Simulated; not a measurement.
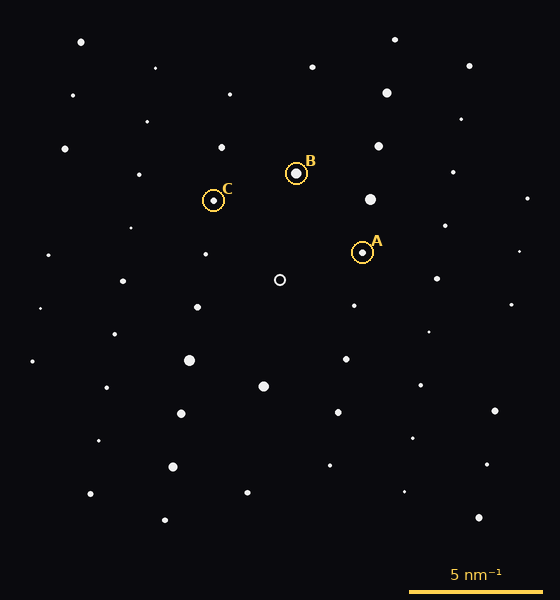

Kinematic zone-axis pattern, calculated for 120 keV electrons with B = 0.8 Å². The zone axis points towards the electron source and the pattern is seen from the source side.

Crystal: Os, space group P2_1/c (No. 14), a = 5.089 Å, b = 4.633 Å, c = 5.119 Å, β = 105.50°. Structure: the end point of a relaxation with DFT r2SCAN, scalar-relativistic, plane waves, PAW.

```csv
atom,site,symmetry,x,y,z
Os,4e,1,0.3933,0.3386,0.7965
Os,4e,1,0.8612,0.3423,0.6382
```

Spot A is indexed -1 1 1 and spot B 0 0 2.

Index the other marked spot.

Answer. C = −A + B = 1 -1 1 (d = 2.570 Å).

Give [uvw].

Answer. The cross product of A and B is parallel to [110]; every spot obeys hu + kv + lw = 0.

The r2SCAN cell relaxation behind this (8 atoms in its input) took 3.3 min of wall time on 4 threads (processor not recorded). The program was a development build.
